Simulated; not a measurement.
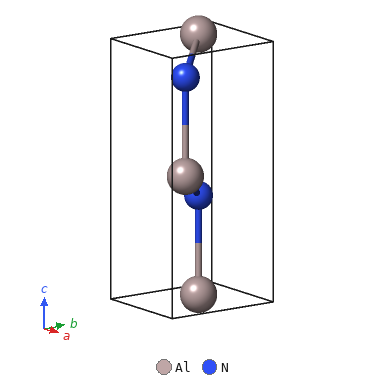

System: AlN, space group P6_3mc (No. 186). The picture shows the conventional cell.

The cell holds 4 atoms.

How it was computed, with an electronic-structure code: volume and cell lengths of one structure relaxed by several density functionals; plane waves with PAW datasets, Γ-centred k mesh. All runs: no spin polarisation.

```csv
setting,value
occupations,Gaussian
smearing width,0.02 eV
```

The space group named is that of the starting cell.

Describe the result: the volume by functional. The cases: PBE+D3(BJ); PBEsol; PBE.

PBE+D3(BJ) gives 10.421 Å³/atom, PBEsol 10.462 Å³/atom and PBE 10.645 Å³/atom. The gap on the k mesh, in eV, is 4.211 for PBE+D3(BJ), 4.094 for PBEsol and 4.034 for PBE.

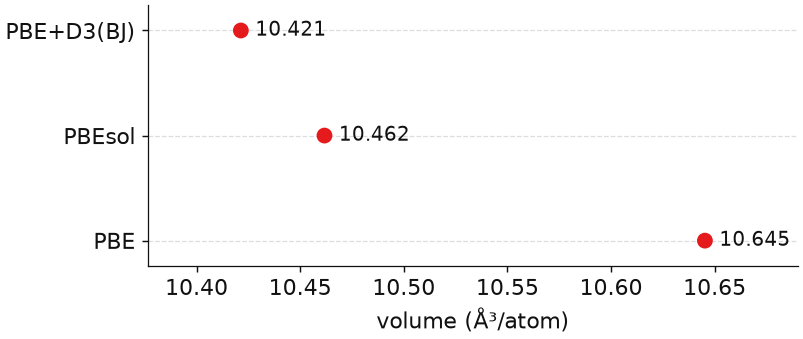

Run times: 3 of the runs behind this (inputs of 4 atoms) needed 22 to 43 s of wall time each, on one thread of Arm Neoverse V2 or Intel Xeon at 2.7 GHz. The hosts were shared, and the program was a development build.
